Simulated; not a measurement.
System: wurtzite ZnO, space group P6_3mc, 4 atoms in the cell. The cell is scaled at fixed shape and fractional positions. At 11.90 Å³/atom, a = 3.249 Å, c = 5.204 Å (hexagonal axes). Level of theory: PBE, built-in PAW set, no spin polarisation, no spin-orbit coupling, 11×11×6 k mesh, 420 eV cutoff, Fermi-Dirac smearing of 0.02 eV.

At 4.9 GPa the lowest conduction level lies 0.80 eV (Γ) above the valence top at Γ.

How does this level move from −2.8 GPa to 15.6 GPa?

Answer. Γ rises by 0.17 eV. A straight line through the points has a slope of +9 at Γ (meV per GPa).

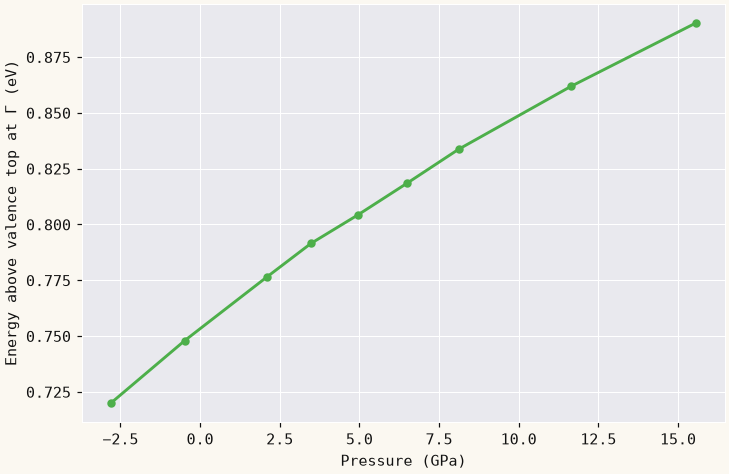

Lowest conduction level at Γ, counted from the valence-band top at Γ.

```csv
pressure,Γ (eV),volume (Å³/atom)
−2.8 GPa,0.72,12.61
−0.5 GPa,0.75,12.37
2.1 GPa,0.78,12.13
3.5 GPa,0.79,12.01
4.9 GPa,0.80,11.90
6.5 GPa,0.82,11.78
8.1 GPa,0.83,11.66
11.6 GPa,0.86,11.42
15.6 GPa,0.89,11.18
```

LDA, GGA and most meta-GGA functionals understate gaps.

Timing: 9 timed runs behind this (inputs of 4 atoms) took 3.6 to 45 s of wall time each (median 4.5 s), on one thread of Intel Xeon 6975P-C (Granite Rapids), where recorded. Some hosts were shared, so the times are rough. The program was a development build.
